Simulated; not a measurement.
Geometry relaxation of Al3As3H (part 1 of 3)

Al3As3H (slab, 7 atoms in the cell), computed with DFT PBEsol, scalar-relativistic, plane waves, PAW, spin-polarised.

The structure derives from an entry of the Crystallography Open Database. The input holds or restrains some coordinates. It belongs to a series of runs on one base structure; here: H put at a top Al site.

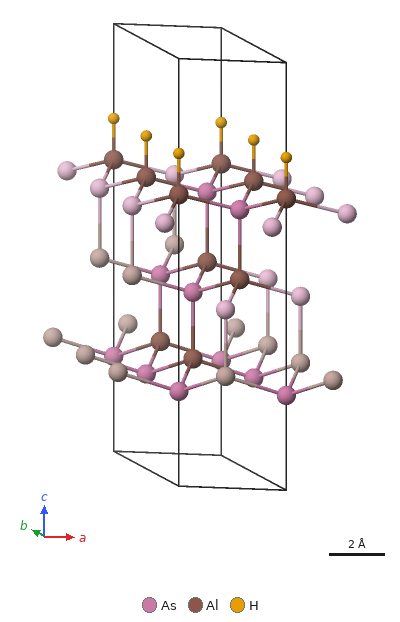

*The input geometry (ball-and-stick view of the 1 × 2 repeat of the cell, with the vacuum cut short, seen slightly off an axis; neighbours outside the cell are drawn fainter). An atom can appear more than once, as a periodic image.*

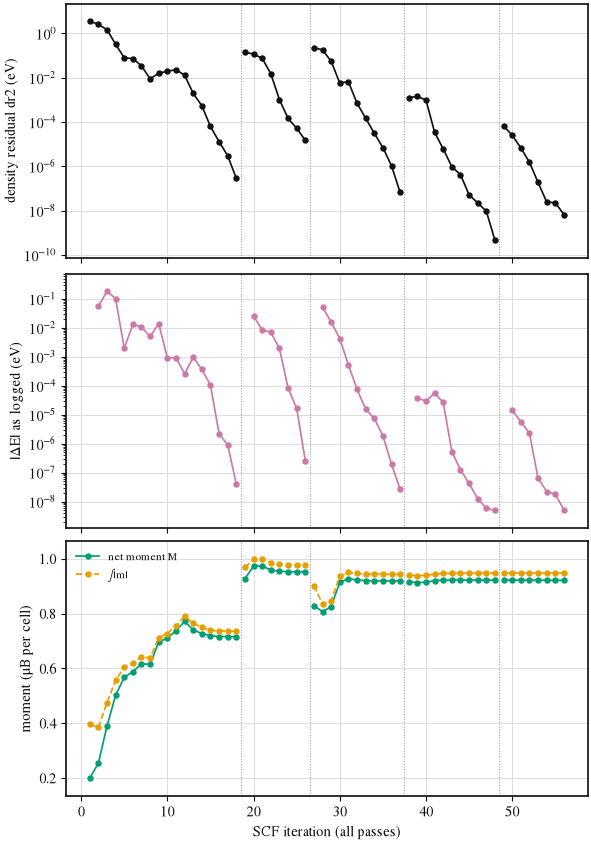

*Convergence of the self-consistent field: density residual dr2, size of the energy change and magnetic moment against the SCF iteration. The dotted lines part the SCF passes of the relaxation: geometry steps, rejected trials and re-solves on a re-selected basis.*

The 5 passes take 8 to 18 iterations each, 56 in all. The net moment goes from 0.2 to 0.9 μB per cell.

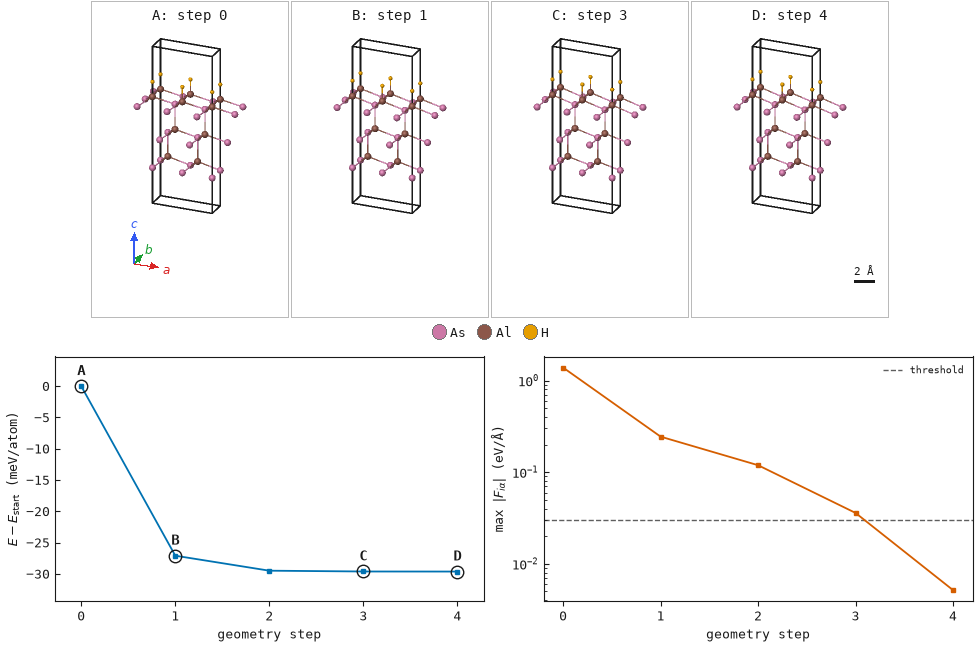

*Frames of the restrained relaxation (ball-and-stick view of the 2 × 1 repeat of the cell, with the vacuum cut short, with bonded neighbours outside it, seen slightly off an axis) above the curves, on which the letters mark them (the first geometry is step 0 here and step 1 in the log).*

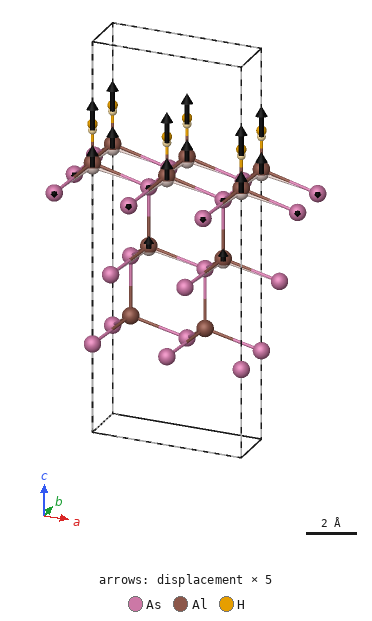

*Start (faint) and end (solid) with the displacements as black arrows, magnified 5 times (ball-and-stick view of the 2 × 1 repeat of the cell, with the vacuum cut short, with bonded neighbours outside it, seen slightly off an axis).*

The largest move is that of H7, 0.25 Å. Largest moves by element: H 0.25 Å, Al 0.18 Å, As 0.05 Å. The cell doesn't change. Among the contacts that change: Al4–As5 2.578 → 2.424 Å, As5–Al6 2.412 → 2.486 Å, Al6–H7 1.520 → 1.593 Å, As3–Al4 2.430 → 2.464 Å. Among the angles that change: Al4–As5–Al6 106.2° → 111.3°, As5–Al6–H7 106.2° → 111.3°, Al6–As5–Al6 112.5° → 107.6°. Over 4 geometry steps the energy falls by 29.6 meV per atom. Largest force component left free by the constraints: 1.4 eV/Å at the start, 0.0052 eV/Å at the end. (Atoms are counted from 1 in the order of the input.)

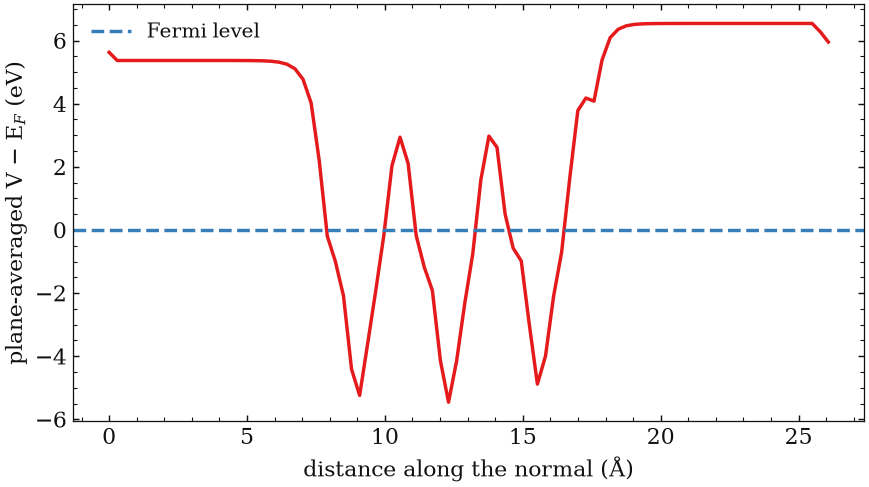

*Plane average of the electrostatic potential energy of an electron across the cell, from the Fermi level.*

The vacuum level lies 6.54 eV above the Fermi level on the upper side and 5.37 eV on the lower.

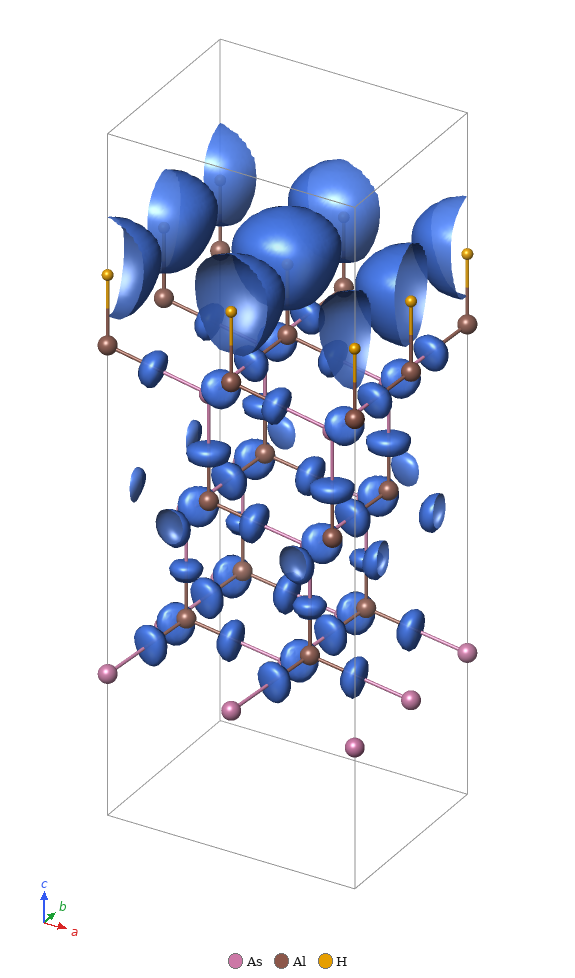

*Isosurface of the electron localisation function at 0.85 (blue), seen slightly off an axis. Core shells and regions of very low density are left out. Sticks mark near contacts.*

Values along some short contacts: Al–H (1.59 Å): the ELF is about 1 at the midpoint. In a PAW calculation such maps are meaningful between the atoms, not at the nuclei.

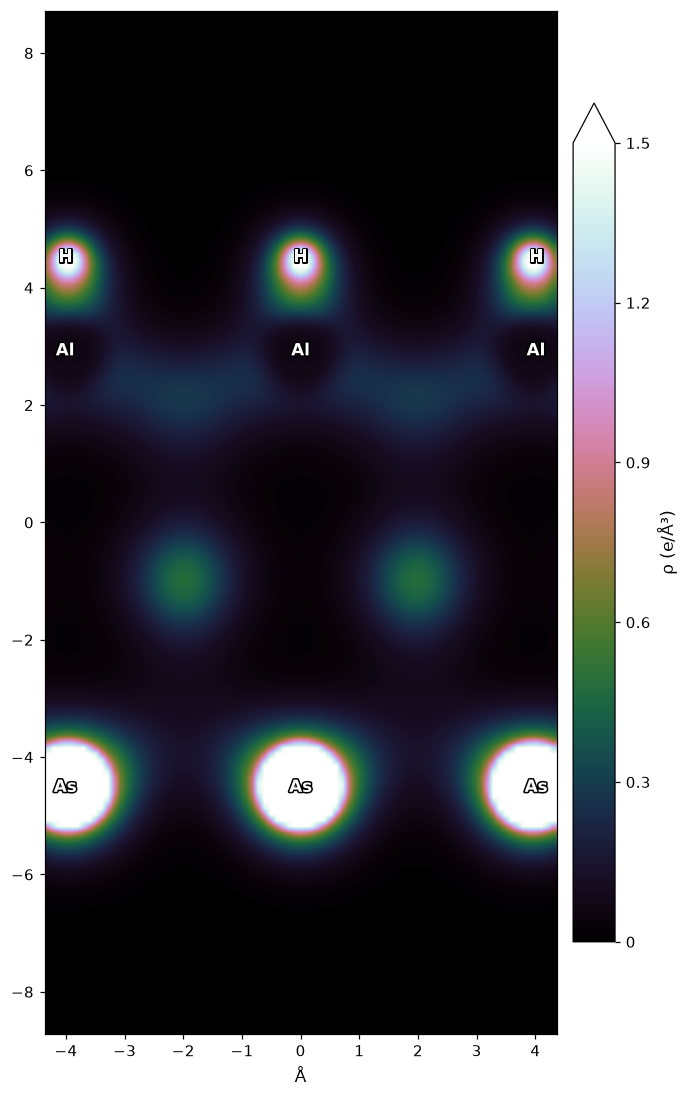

*Valence pseudo-density on the (010) plane of the calculation cell, a cut from vacuum to vacuum.*

The section cuts through As, Al and H sites. Al–H (1.59 Å): the density is about 0.45 e/Å³ at the midpoint. The density dies away to nearly zero in the vacuum.

The input that produced these results follows, with the program's output.

## Input
```yaml
crystal:
  lattice:
    - [4.012545656, 0.0, 0.0]
    - [-2.006272828, 3.474966472, 0.0]
    - [0.0, 0.0, 26.3715170702]
  atoms:
    - { symbol: As, position: [0.0, 0.0, 0.3223174448] }
    - { symbol: Al, position: [0.3333333333, 0.6666666667, 0.3533758573] }
    - { symbol: As, position: [0.3333333333, 0.6666666667, 0.4465510944] }
    - { symbol: Al, position: [0.6666666667, 0.3333333333, 0.4744244183] }
    - { symbol: As, position: [0.6666666667, 0.3333333333, 0.5721729261] }
    - { symbol: Al, position: [0.0, 0.0, 0.5976709993] }
    - { symbol: H, position: [0.0, 0.0, 0.6553089424], spin: 1.0 }
basis:
  ecutwfc: 420
kpoints:
  mp_grid: { grid: [9, 9, 1] }
hamiltonian:
  xc: pbesol
scf:
  occupations: { method: gaussian, width: 0.05 }
output:
  forces: true
  eigenvalues: true
  populations: true
  write_density: true
  write_potential: true
  elf: true
  volumetric_format: npy
magnetization:
  spin_polarized: true
relax:
  adjacent_minimum: "off"
  f_tol: 0.03
  max_steps: 70
  constraints: [{ sites: [0, 1, 2] }]
efield:
  axis: 3
  dipole_correction: true
  ramp_width: 0.04
```

Command:
```bash
dft run input.yaml --threads 2 --pin off --max-ram 5120MiB --backend cpu --events-out ev --progress --plain --runs-dir out
```

## The program's output
```
Engine: dft, x86_64-unknown-linux-gnu
Pseudopotentials: kind: paw
Pseudopotential: As, paw, valence charge 15, recommended cutoff 420 eV (normal), As.paw
Pseudopotential: Al, paw, valence charge 3, recommended cutoff 420 eV (normal), Al.paw
Pseudopotential: H, paw, valence charge 1, recommended cutoff 420 eV (normal), H.paw
Functional definition: PBEsol
  exchange = pbesol_x
  correlation = pbesol_c
Crystal: 7 atoms, lattice volume = 367.710 Å³
Basis set: ecut = 420 eV, 7265 PW (Γ), exchange–correlation on 54×54×360 points (8 copies of the dense FFT grid, shifted against one another)
Bands: 35, of which v1, the nominal top of the filled ones, is band 28 counted from 1 (27 counted from 0)
Symmetry: 6 space group operations
k-points: 12 of 81 (time reversal used)
Non-local potential: As, projectors of the file, l = 0: 2, l = 1: 2, l = 2: 3, l = 3: 1
Non-local potential: Al, projectors of the file, l = 0: 2, l = 1: 2, l = 2: 1
Non-local potential: H, projectors of the file, l = 0: 2, l = 1: 1
PAW form: soft (Blöchl's): semilocal exchange-correlation on the pseudo side does not see the compensation charge
PAW frozen core: As, regenerated for the run's functional, and the local potential with it (the file was generated under x = pbe(κ = 0.804, μ = 0.2195149727645171), c = pbe(β = 0.06672455060314922))
PAW frozen core: Al, regenerated for the run's functional, and the local potential with it (the file was generated under x = pbe(κ = 0.804, μ = 0.2195149727645171), c = pbe(β = 0.06672455060314922))
PAW one-centre angular grid: As, 590 points (default); XC on 64 Gauss nodes
PAW one-centre angular grid: Al, 110 points (default); XC on 64 Gauss nodes
PAW one-centre angular grid: H, 110 points (default); XC on 64 Gauss nodes
Initial density: superposition of atomic densities (neutral atoms: chi_scale 0, normalization atom)
Starting moments: Σ|m| = 1 μB on 1 of 7 sites
Initial wavefunctions: pseudopotential atomic-orbital guess
Functional: x = pbesol(κ = 0.804, μ = 0.12345679012345678), c = pbesol(β = 0.046)
```

Cost: the PBEsol relaxation behind this (7 atoms in its input) took 1.8 min of wall time on 2 threads of Intel Xeon Platinum 8259CL (Skylake/Cascade Lake), with a peak memory of 0.77 GiB. The host was shared, and the program was a development build.
